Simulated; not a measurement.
# Calculations on Si2Mo

### Vibrations

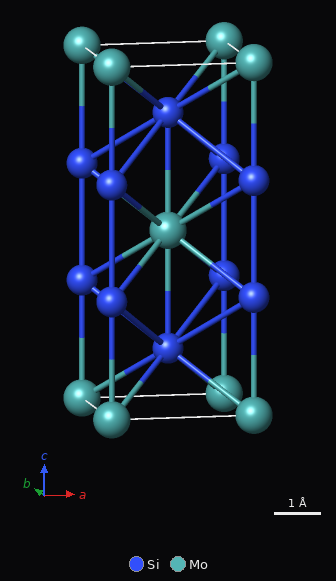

Phonons of crystalline Si$_{2}$Mo relaxed at 11 GPa, space group I4/mmm (No. 139), at the zone centre. Style: ball-and-stick. Shown: the conventional cell (2 times the calculation's cell), slightly off an axis. Lengths and directions refer to the drawn axes.

Computed with DFT PBE, scalar-relativistic, plane waves, PAW. Settings: plane-wave cutoff 420 eV; k-point mesh 18 × 18 × 18; occupations fermi dirac; smearing width 0.15 eV; target pressure 11 GPa; no spin polarisation.

The frequencies depend somewhat on the k-mesh and the smearing.

> List the optical modes.

The calculation's cell holds 3 atoms, so there are 6 optical modes, in 4 levels. The optical modes span E_u + A₂u + E_g + A₁g. No level is unstable.

```json
{"level": "1", "symmetry": "E_u", "frequency (cm⁻¹)": "294", "activity": "infrared-active"}
{"level": "2", "symmetry": "A₂u", "frequency (cm⁻¹)": "339", "activity": "infrared-active"}
{"level": "3", "symmetry": "E_g", "frequency (cm⁻¹)": "351", "activity": "Raman-active"}
{"level": "4", "symmetry": "A₁g", "frequency (cm⁻¹)": "450", "activity": "Raman-active"}
```

The crystal is a metal, so free carriers screen the infrared response.

The modes drawn as arrows (one member of each degenerate set):

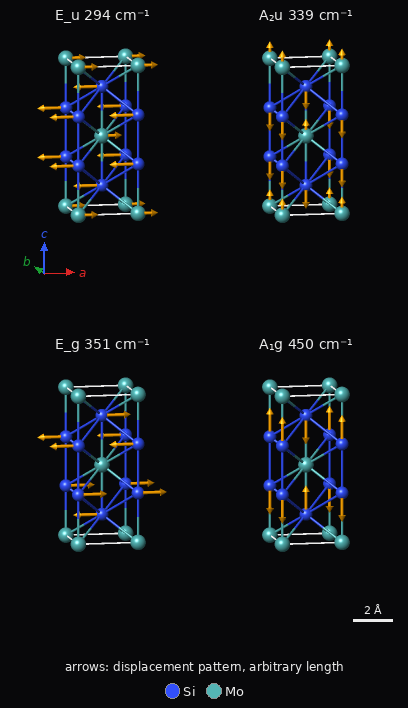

### Vibrations

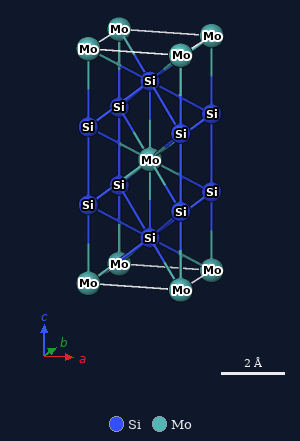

Normal modes of crystalline Si2Mo relaxed at 22 GPa, space group I4/mmm (No. 139), at the zone centre. A ball-and-stick model of the conventional cell (2 times the calculation's cell), seen slightly off an axis. Lengths and directions refer to the drawn axes.

Level of theory: DFT PBE, scalar-relativistic, plane waves, PAW. Set-up: plane-wave cutoff 420 eV; k-point mesh 18 × 18 × 18; occupations fermi dirac; smearing width 0.15 eV; target pressure 22 GPa; no spin polarisation.

The frequencies depend somewhat on the k-mesh and the smearing.

**Which optical modes does it have, at what frequencies, and is it stable there?**

The calculation's cell holds 3 atoms, so there are 6 optical modes, in 4 levels. The optical modes span E_u + A₂u + E_g + A₁g. No level is unstable.

```
level  symmetry  frequency (cm⁻¹)         activity
    1       E_u               317  infrared-active
    2       A₂u               366  infrared-active
    3       E_g               378     Raman-active
    4       A₁g               475     Raman-active
```

The crystal is a metal, so free carriers screen the infrared response.

The modes drawn as arrows (one member of each degenerate set):

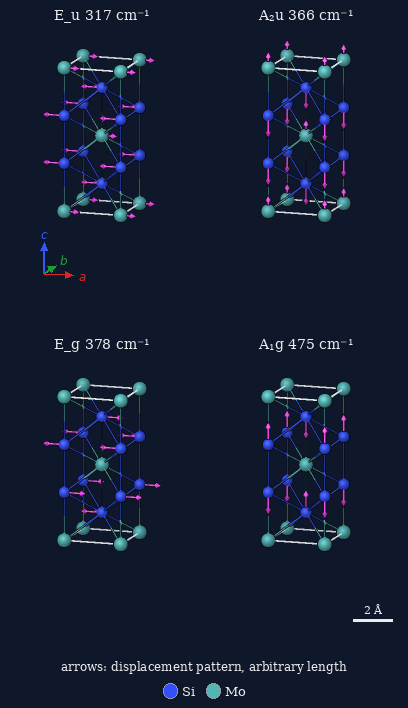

### One mode

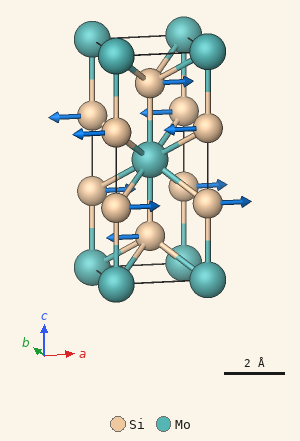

One vibrational mode of crystalline Si₂Mo relaxed at 5 GPa at the zone centre. The blue arrows give the relative displacements of the atoms. A ball-and-stick model of the conventional cell (2 times the calculation's cell), seen slightly off an axis. Lengths and directions refer to the drawn axes.

Theory: DFT PBE, scalar-relativistic, plane waves, PAW.

Input
```yaml
crystal:
  lattice:
    - [-1.595015276, 1.595015276, 3.9124657063]
    - [1.595015276, -1.595015276, 3.9124657063]
    - [1.595015276, 1.595015276, -3.9124657063]
  atoms:
    - { symbol: Si, position: [0.3346549008, 0.3346549008, 0.0] }
    - { symbol: Si, position: [0.6653450992, 0.6653450992, 0.0] }
    - { symbol: Mo, position: [0.0, 0.0, 0.0] }
basis:
  ecutwfc: 420
kpoints:
  mp_grid: { grid: [18, 18, 18] }
hamiltonian:
  xc: pbe
scf:
  occupations: { method: fermi_dirac, width: 0.15 }
output:
  eigenvalues: true
phonons:
  method: dfpt
  eigenvectors: true
```

Command:
```bash
dft run input.yaml --threads 1 --pin off --max-ram 3072MiB --backend cpu --events-out ev --progress --plain --runs-dir out
```

The frequencies depend somewhat on the k-mesh and the smearing.

Describe the mode and give its frequency.

This is the E_g mode (doubly degenerate; one member of the set is drawn) at 335 cm⁻¹, optical level 3 of 4, counted from below, Raman-active by symmetry. The Mo atoms stay at rest; all motion is along a; atoms of one kind move against one another, with no net shift of their sublattice.

Timing: 3 timed runs behind this (PBE phonon) needed 3.2 to 3.5 min of wall time each, on one thread of Intel Xeon Platinum 8488C (Sapphire Rapids). The hosts were shared, so the times are rough. The program was a development build.
